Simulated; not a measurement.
**ZrO2: single-point calculation**

System: ZrO2 (3 atoms in the cell).
Method: DFT PBEsol, scalar-relativistic, plane waves, PAW, no spin polarisation.

The structure derives from an entry of the Crystallography Open Database. Figures and captions count atoms from 1; the log counts them from 0 in places.

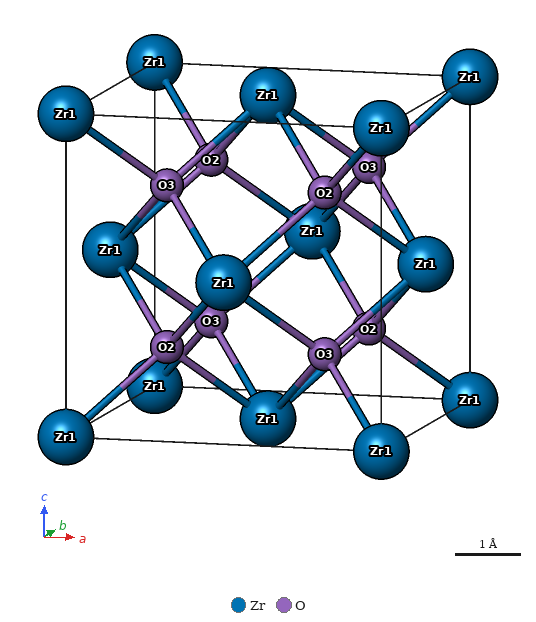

Fig. 1: The structure (ball-and-stick view of the cell 4 times as large as that of the calculation, set on its symmetry axes, seen slightly off an axis; atoms are numbered from 1 in the order of the input). Near neighbours in the crystal (not all of them lie inside the picture): Zr has 8 O at 2.20 Å; O has 4 Zr at 2.20 Å.

Input file
```yaml
crystal:
  lattice:
    - [0.0, 2.535, 2.535]
    - [2.535, 0.0, 2.535]
    - [2.535, 2.535, 0.0]
  atoms:
    - { symbol: Zr, position: [0.0, 0.0, 0.0] }
    - { symbol: O, position: [0.25, 0.25, 0.25] }
    - { symbol: O, position: [0.75, 0.75, 0.75] }
basis:
  ecutwfc: 300.0
kpoints:
  mp_grid: { grid: [6, 6, 6] }
hamiltonian:
  xc: pbesol
scf:
  occupations: { method: gaussian, width: 0.1 }
output:
  forces: true
  stress: true
  eigenvalues: true
```

Command:
```bash
dft run input.yaml --threads 1 --pin off --max-ram 2560MiB --backend cpu --events-out ev --progress --plain --runs-dir out
```

The program's output
```
Warning: basis.ecutwfc = 300 eV is below the records' recommended 420 eV, and the density's cutoff is lower with it unless basis.ecutrho_ratio is high enough to keep the records' density cutoff: compare with a run at a higher cutoff
Engine: dft, aarch64-unknown-linux-gnu
Pseudopotentials: kind: paw
Pseudopotential: Zr, paw, valence charge 12, recommended cutoff 420 eV (normal), Zr.paw
Pseudopotential: O, paw, valence charge 6, recommended cutoff 420 eV (normal), O.paw
Functional definition: PBEsol
  exchange = pbesol_x
  correlation = pbesol_c
Crystal: 3 atoms, lattice volume = 32.581 Å³
Basis set: ecut = 300 eV, 387 PW (Γ), exchange–correlation on 48×48×48 points (8 copies of the dense FFT grid, shifted against one another)
Bands: 16, of which v1, the nominal top of the filled ones, is band 12 counted from 1 (11 counted from 0)
Symmetry: 48 space group operations
Space group: Fm-3m (ITA 225), of the structure as read, at distance tolerance 3.2e-5 Å
k-points: 16 of 216
Non-local potential: Zr, projectors of the file, l = 0: 3, l = 1: 2, l = 2: 2, l = 3: 2
Non-local potential: O, projectors of the file, l = 0: 2, l = 1: 2, l = 2: 1
PAW form: soft (Blöchl's): semilocal exchange-correlation on the pseudo side does not see the compensation charge
PAW frozen core: Zr, regenerated for the run's functional, and the local potential with it (the file was generated under x = pbe(κ = 0.804, μ = 0.2195149727645171), c = pbe(β = 0.06672455060314922))
PAW frozen core: O, regenerated for the run's functional, and the local potential with it (the file was generated under x = pbe(κ = 0.804, μ = 0.2195149727645171), c = pbe(β = 0.06672455060314922))
PAW one-centre angular grid: Zr, 590 points (default); XC on 64 Gauss nodes
PAW one-centre angular grid: O, 110 points (default); XC on 64 Gauss nodes
Initial density: superposition of atomic densities (neutral atoms: chi_scale 0, normalization atom), corrected by the library's trained network
Initial wavefunctions: pseudopotential atomic-orbital guess
Functional: x = pbesol(κ = 0.804, μ = 0.12345679012345678), c = pbesol(β = 0.046)
SCF iter   1: F=—  HF=-5254.714921 eV  |F-HF|=—  |Δ(HF+E_count)|=         —  Δρ=3.31e-2  dr2=1.84e-1  ethr=1.77e-3  ⟨swp⟩=5.1  Hψ=1144  notcnv=0
preconditioner: auto → none  [insulator: Δε(μ)=3.028 eV  Ē_g=17.180 eV  σ=0.100 eV  W_gap=1.00  n_scr=14 (ndim 8)  ℏωp=30.5 eV  f_vac=0.023  D(μ)=0.00/eV (n_scr^D=0)  ε∞_Penn≈4.2]
SCF iter   2: F=—  HF=-5254.693552 eV  |F-HF|=—  |Δ(HF+E_count)|=   2.14e-2  Δρ=1.83e-2  dr2=1.01e-1  ethr=7.66e-4  ⟨swp⟩=2.0  Hψ=573  notcnv=0
SCF iter   3: F=—  HF=-5254.669966 eV  |F-HF|=—  |Δ(HF+E_count)|=   2.36e-2  Δρ=6.18e-3  dr2=2.03e-3  ethr=4.21e-4  ⟨swp⟩=2.0  Hψ=416  notcnv=0
SCF iter   4: F=—  HF=-5254.671456 eV  |F-HF|=—  |Δ(HF+E_count)|=   1.49e-3  Δρ=1.19e-3  dr2=7.69e-5  ethr=8.45e-6  ⟨swp⟩=2.1  Hψ=390  notcnv=0
SCF iter   5: F=—  HF=-5254.671605 eV  |F-HF|=—  |Δ(HF+E_count)|=   1.48e-4  Δρ=1.05e-4  dr2=1.97e-6  ethr=3.20e-7  ⟨swp⟩=3.0  Hψ=505  notcnv=0
SCF iter   6: F=—  HF=-5254.671605 eV  |F-HF|=—  |Δ(HF+E_count)|=   3.67e-7  Δρ=1.57e-5  dr2=1.06e-7  ethr=8.23e-9  ⟨swp⟩=2.1  Hψ=435  notcnv=0
SCF iter   7: F=-5254.671605 eV  HF=-5254.671605 eV  |F-HF|=1.19e-9  |Δ(HF+E_count)|=   2.82e-8  Δρ=1.96e-6  dr2=1.57e-9  ethr=4.17e-10  ⟨swp⟩=3.7  Hψ=771  notcnv=0
SCF 1 converged in 7 iterations: F = -5254.671605 eV  dr2 = 1.57e-9
  greatest PAW one-centre occupation: 1.000 electrons in one spin orbital (limit 2), on the Zr atom at site 0 (counted from 0), in its partial waves of l = 0
```

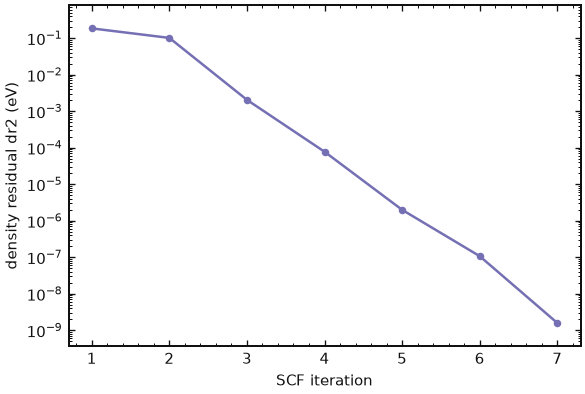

Fig. 2: Convergence of the self-consistent field: density residual dr2 against the SCF iteration. The residual falls at every step.

```
SCF converged after 7 iterations
Free energy (F): -5254.671605 eV
Harris-Foulkes:  -5254.671605 eV  (|F-HF|=1.19e-9)
Internal energy: -5254.671605 eV  (E = F + TS)
E sigma→0 (E₀):  -5254.671605 eV
Fermi energy:    13.856629 eV
--- Per-component energies (eV) ---
  E_band       = -59.272022
  E_kinetic    = 692.643174
  E_local      = -1127.734762  (includes V_loc(G=0)·N_el)
  E_nonlocal   = 168.127278
  E_hartree    = 370.061295
  E_xc         = -310.481311
  E_vxc        = -383.004370  (∫ρ·V_xc dr)
  E_paw        = -3201.791152  (= ΣΔE_a)
  E_vpaw       = -149.444722  (= ΣTr[D̂ρ^β])
  E_aug_tail   = 0.018870  (compensation charges beyond the density's cutoff)
  E_ewald      = -1845.751294
  E_core_change = 0.236296  (= ΣΔE_core)
  E_smearing   = -0.000000  (= −TS)
  E_closure    = -0.000000  (closes the sum)
  Σ components = -5254.671605   (vs F -5254.671605, Δ=0.00e0)
--- Forces (eV/Å), atoms counted from 1 ---
  atom   1  Zr    -0.00000000     0.00000000    -0.00000000
  atom   2  O     -0.00000000    -0.00000000     0.00000000
  atom   3  O     -0.00000000    -0.00000000     0.00000000
  max |Σ_I F_I| component: 8.10e-18 eV/Å
--- Stress (GPa, compression-positive) ---
        0.208093      -0.000000       0.000000
       -0.000000       0.208093      -0.000000
       -0.000000      -0.000000       0.208093
  P = ⅓ Tr σ = 0.2081 GPa (2.081 kbar)
--- Band table (eV; the first three rows and the last of 16) ---
  k-point 0: bands = ["-35.7097", "-13.5627", "-13.5627", "-13.5627", "-6.0638", "-3.4281", "6.8366", "6.8366", "6.8366", "11.7160", "11.7160", "11.7160", "15.5199", "15.5199", "18.6283", "21.7192"]
  k-point 1: bands = ["-35.6963", "-13.7678", "-13.5817", "-13.5817", "-5.6794", "-3.6895", "7.1352", "7.1352", "7.6079", "11.0771", "11.2406", "11.2406", "15.9947", "15.9947", "19.2853", "21.0184"]
  k-point 2: bands = ["-35.6717", "-14.1355", "-13.6201", "-13.6201", "-5.1282", "-3.9169", "7.6570", "7.6570", "8.9803", "10.0635", "10.6478", "10.6478", "16.3196", "16.3196", "18.5259", "20.8796"]
  k-point 15: bands = ["-35.6420", "-14.2190", "-13.9152", "-13.7550", "-4.4595", "-4.0343", "6.7426", "8.1598", "9.3985", "10.2020", "10.7364", "12.0640", "16.4074", "16.9068", "18.2978", "18.9624"]
```

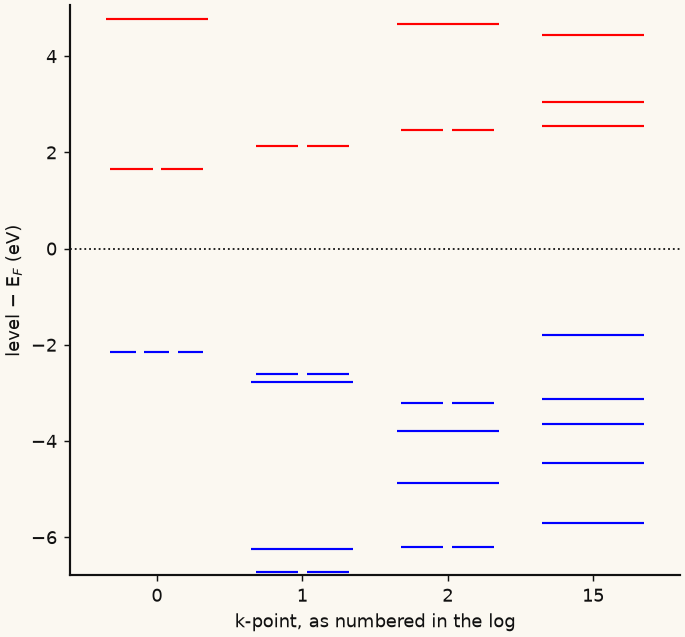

Fig. 3: Kohn–Sham levels near the Fermi level (dotted) at the few k-points that the log prints; levels within 0.02 eV of each other stand side by side. Among these points the highest filled and lowest empty levels are 3.46 eV apart; the gap on the full mesh, 3.33 eV, has an edge at a point that isn't printed.

Results in brief

| quantity | value |
| --- | --- |
| outcome | converged |
| space group (tolerance 0.01 Å) | Fm-3m (225) |
| electrons treated | 24 |
| free energy | −5254.6716 eV |
| Fermi energy | 13.857 eV |
| gap on the k-point mesh | 3.33 eV |
| pressure | 0.21 GPa |
| largest force (length of the vector) | under 0.001 eV/Å |
| hardware | 1 thread of Arm Neoverse V1, 24 GiB of memory available, shared host |
| wall time | 1.3 s |
| peak memory | 0.26 GiB |

Remarks

Warnings of the run: the cutoff is below the recommended one.
